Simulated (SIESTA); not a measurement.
**A series of single points on Pt**

System: Pt (P6₃/mmc, 2 atoms in the cell).
Method: Kohn-Sham DFT of a periodic cell, LDA, PseudoDojo 0.4 standard, converted to PSML, no spin polarisation (SIESTA 5.4.2).

The 7 runs differ only in the geometry, by an even scaling of the cell at fixed fractional positions. The structure derives from a Materials Project entry.

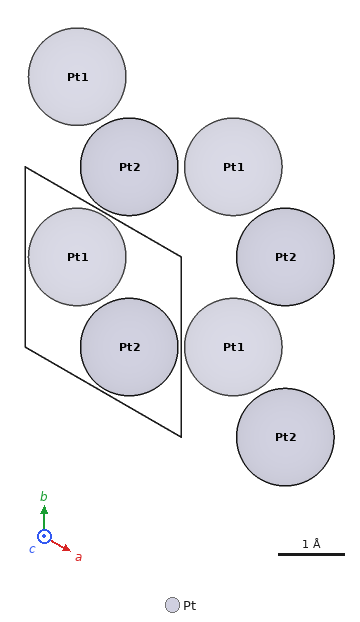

Figure 1. The structure of run 4 (spheres-only view of the cell of the calculation, repeated 2 × 2 × 1, along the c axis; atoms are numbered from 1 in the order of the input). An atom can appear more than once, as a periodic image.

## Input of run 4
```
SystemName                      Pt
SystemLabel                     Pt
NumberOfSpecies                 1
NumberOfAtoms                   2
%block ChemicalSpeciesLabel
  1  78 Pt
%endblock ChemicalSpeciesLabel

LatticeConstant                 1.0 Ang
%block LatticeVectors
     2.7606656158     0.0000000000     0.0000000000
    -1.3803328079     2.3908065546     0.0000000000
     0.0000000000     0.0000000000     4.7921340000
%endblock LatticeVectors
AtomicCoordinatesFormat         Fractional
%block AtomicCoordinatesAndAtomicSpecies
     0.3333333333     0.6666666667     0.2500000000  1  Pt
     0.6666666667     0.3333333333     0.7500000000  1  Pt
%endblock AtomicCoordinatesAndAtomicSpecies

%block kgrid.MonkhorstPack
   11   0   0  0.0
    0  11   0  0.0
    0   0   6  0.0
%endblock kgrid.MonkhorstPack
XC.Functional                   LDA
XC.Authors                      PW92
PAO.BasisSize                   DZP
PAO.EnergyShift                 0.003 Ry
Mesh.Cutoff                     800 Ry
OccupationFunction              FD
ElectronicTemperature           0.05 eV
MaxSCFIterations                120
SCF.MustConverge                false
SCF.Mixer.Method                Pulay
SCF.Mixer.Weight                0.25
SCF.Mixer.History               8
SCF.DM.Tolerance                5.0e-05
SCF.H.Tolerance                 1.0e-03 eV
WriteForces                     true
Charge.Mulliken                 end
%block PAO.Basis
  Pt 5
  n=5 0 2
    2.732 0.000
  n=6 0 2
    7.210 0.000
  n=5 1 2
    3.260 0.000
  n=6 1 1
    7.210
  n=5 2 2
    5.681 0.000
%endblock PAO.Basis
```

Command:
```bash
siesta < Pt.fdf > Pt.out 2>&1
```

Run 6 differs from it as follows:
```diff
-     2.7606656158     0.0000000000     0.0000000000
-    -1.3803328079     2.3908065546     0.0000000000
-     0.0000000000     0.0000000000     4.7921340000
+     2.7969943295     0.0000000000     0.0000000000
+    -1.3984971647     2.4222681435     0.0000000000
+     0.0000000000     0.0000000000     4.8551956265
```

## Results, with one run withheld

| run | volume per atom (Å³) | free energy per atom, from the lowest run given (meV) | pressure (GPa) |
| --- | --- | --- | --- |
| 1 | 14.866 | 0.43 | 3.52 |
| 2 | 15.182 | 0.00 | −2.89 |
| 3 | 15.498 | 11.49 | −8.60 |
| 4 | 15.815 | 33.49 | −13.59 |
| 5 | 16.131 | 64.68 | −17.88 |
| 6 | 16.447 | ? | ? |
| 7 | 16.763 | 149.45 | −24.74 |

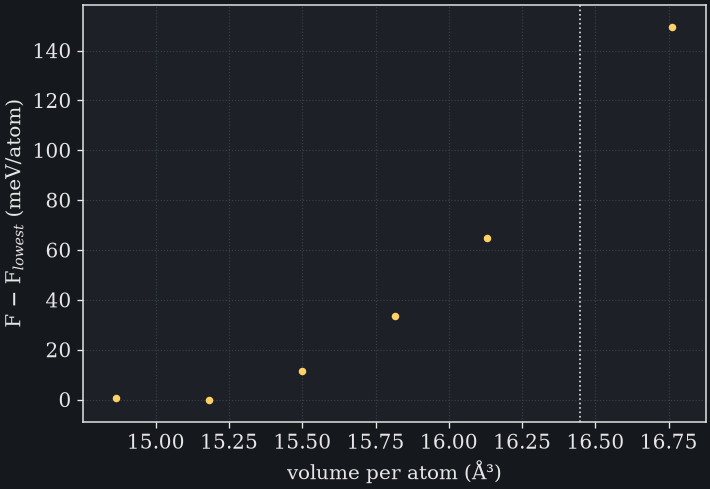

Figure 2. Free energy per atom of the runs given; the dotted line marks run 6.

What should run 6 give?

A cubic polynomial in V^(−2/3) (the Birch–Murnaghan form), fitted to the 6 runs given, misses them by at most 0.06 meV per atom. With x = V^(−2/3) − 0.15957 Å⁻², it reads F = 23.554 − 10739 x + 1.1292e+06 x² + 5.6404e+06 x³ (meV per atom). At run 6 it gives 103.62 meV per atom, and the run itself gives 103.70. The slope of the fit gives a pressure −dF/dV of −21.59 GPa there, and the run prints −21.54 GPa. The fit has its minimum at 15.034 Å³ per atom, where V d²F/dV² gives 308 GPa. Cell shape and fractional positions are held, so this is the stiffness under even scaling; the relaxed bulk modulus wasn't computed.

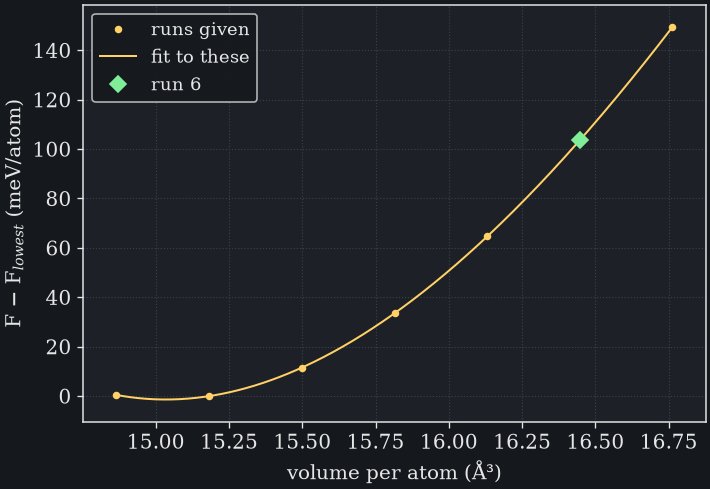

Figure 3. The fit and the withheld run.

## Some lines of the output (run 6)
```
[...]
outcell: Cell volume (Ang**3)        :     32.8943
stepf: Fermi-Dirac step function
siesta: Etot    =     -7108.338735
siesta: FreeEng =     -7108.375250
        iscf     Eharris(eV)        E_KS(eV)     FreeEng(eV)     dDmax    Ef(eV) dHmax(eV)
siesta: E_KS(eV) =            -7111.0742
siesta: E_KS - E_eggbox =     -7111.0742
siesta: Etot    =     -7111.074210
siesta: FreeEng =     -7111.114357
siesta:         Fermi =      -3.949357
siesta: Cell volume =         32.894292 Ang**3
    Orbital volume contribution        =           1.800899 eV
```

Notes: Points of doubt noted for this run: mulliken charges mean little with such far-reaching orbitals. Spin–orbit coupling is left out, which matters for Pt. With a small basis of atomic orbitals these values can differ much from converged plane-wave results.

Cost: 7 timed runs behind this (LDA single point; inputs of 2 atoms) needed 35 to 49 s of wall time each (median 40 s), on one thread of Arm Neoverse V2. Launch command of the longest: `siesta Pt.fdf > Pt.out 2>&1`. The hosts were shared with other jobs.
